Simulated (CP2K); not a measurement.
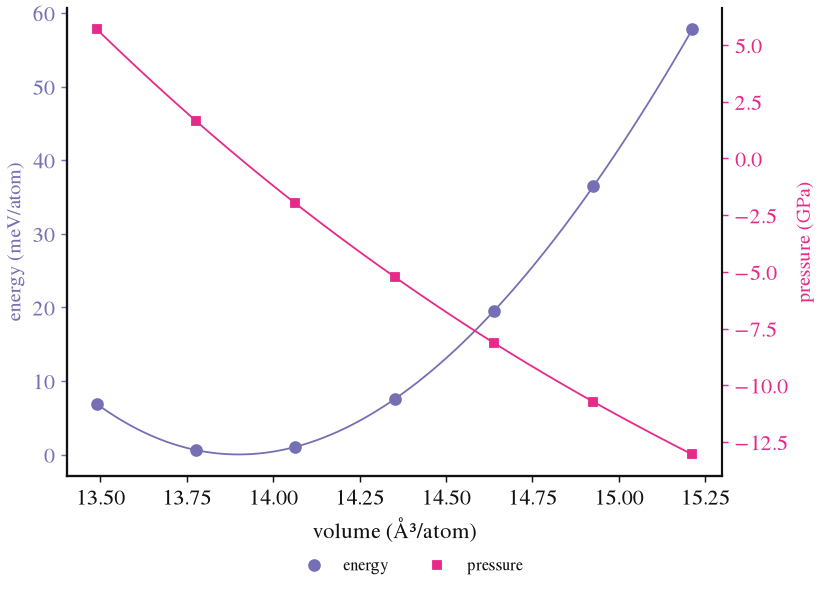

Method: DFT in Gaussian orbitals with a plane-wave density, no spin polarisation; energies at scaled volumes of the given cell, shape and fractions fixed, counted from the fit's minimum, third-order Birch-Murnaghan fit (CP2K 2026.2). Level: PBEsol.

- k mesh: 7×7×7
- occupations: Fermi–Dirac
- smearing width: 0.05 eV
- potentials: GTH PBE with UZH TZVP basis
- density cutoff: 8163 eV
- program settings: ngrids 4, basis sets Pb TZVP-MOLOPT-PBE-GTH-q4, basis sets Hf TZVP-MOLOPT-PBE-GTH-q12, basis sets O TZVP-MOLOPT-PBE-GTH-q6, cutoff ry 600 Ry

Cell as given: a = 4.155 Å, b = 4.155 Å, c = 4.155 Å, α = 90.00°, β = 90.00°, γ = 90.00°; 5 atoms.

Energy and pressure against volume for HfPbO₃, space group Pm-3m (No. 221).

A third-order Birch–Murnaghan fit gives V0 = 13.90 Å³/atom, B0 = 173 GPa and B′ = 3.9. The energy is 6.83 meV/atom at volume 13.49 Å³/atom and 57.77 meV/atom at 15.21 Å³/atom; the lowest computed point is at volume 13.78 Å³/atom (0.65 meV/atom), in a single well. The pressure falls from 5.69 GPa at volume 13.49 Å³/atom to −13.05 GPa at 15.21 Å³/atom, and changes sign near 13.91 Å³/atom.

Keep in mind: spin-orbit coupling left out, heavy elements.

The PBEsol equation of state behind this (5 atoms in its input) needed 3.8 min on 2 threads of Arm Neoverse V2. The host was shared, so the time is rough.
